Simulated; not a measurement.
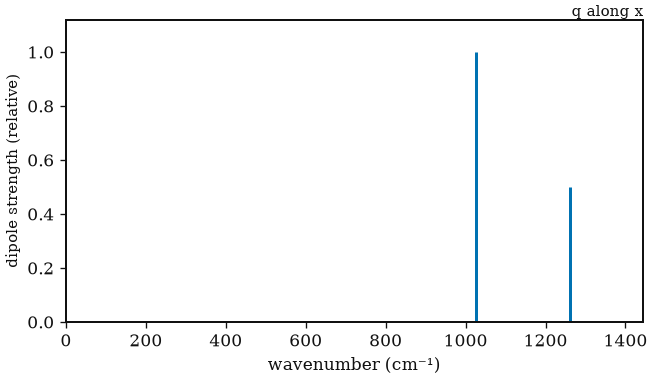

The plot gives the computed polar optical modes, transverse and longitudinal, approaching the zone centre along x. The spectrum is scaled to its strongest line.

Computed with an electronic-structure code: optical phonons of an insulator on the approach to the zone centre along x, y and z with the field of polar modes, imaginary frequencies are negative; plane waves with PAW datasets. Level: PBE, no spin polarisation.

### For which of these solids was it computed?
A. SiC, F-43m (No. 216), 10.5 Å³/atom
B. GaP, F-43m (No. 216), 20.9 Å³/atom
C. BN, F-43m (No. 216), 6.0 Å³/atom

C, BN: strongest line at 1026.5, highest clear line at 1261.6 cm⁻¹. The others give: SiC, strongest line at 774.8, highest clear line at 943.8 cm⁻¹; GaP, strongest line at 344.7, highest clear line at 379.2 cm⁻¹.

For GaP, limits of the calculation: response not fully shown to be converged on the k mesh.

Run times: 3 timed runs behind this (PBE phonon) took 13 to 55 s of wall time each, on one thread of Intel Xeon Platinum 8259CL (Skylake/Cascade Lake) or Intel Xeon Platinum 8488C (Sapphire Rapids). The hosts were shared with other jobs. The program was a development build.
